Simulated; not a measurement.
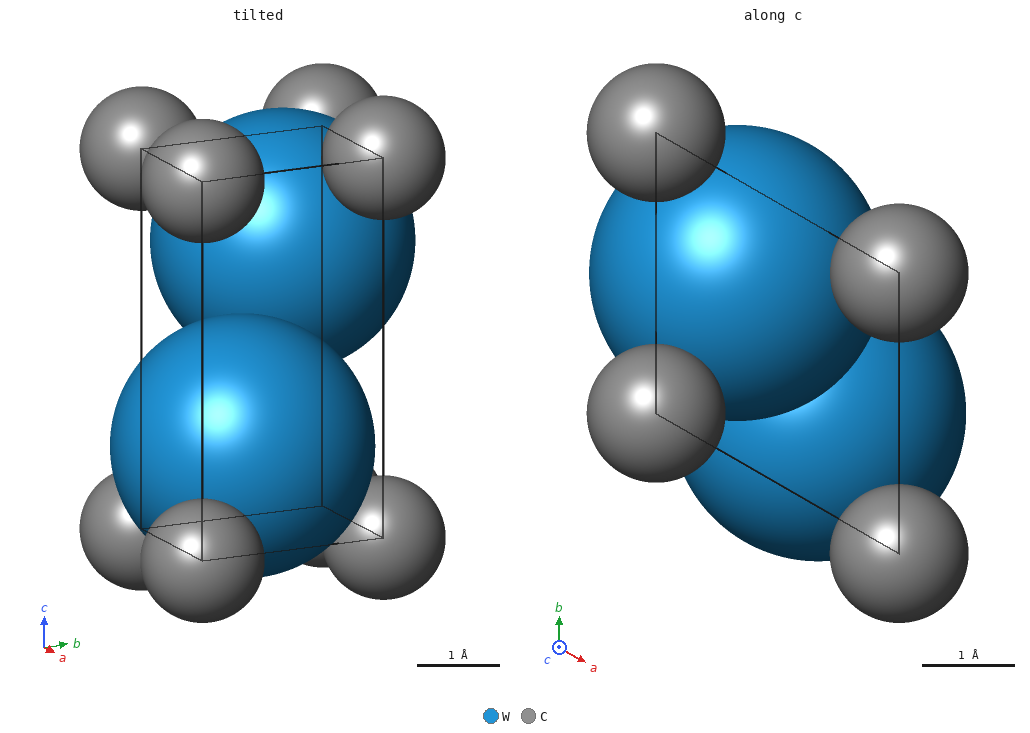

We look at a space-filling model of the crystal slightly off an axis and along the c axis. The conventional unit cell is outlined; an atom on or near a face, edge or corner is repeated at each equivalent position.

Explain the picture.

It has the composition W₂C. The lattice is primitive hexagonal and the space group P-3m1 (No. 164). Atoms per cell: 3 (2 W, 1 C).

The initial geometry was a structure listed in the Materials Project. Earlier steps of the study may have refined or changed the cell and positions. The program was used for an electronic-structure calculation on it.

The PBE single point behind this (3 atoms in its input) took 2.4 s of wall time on one thread (processor not recorded). The program was a development build.
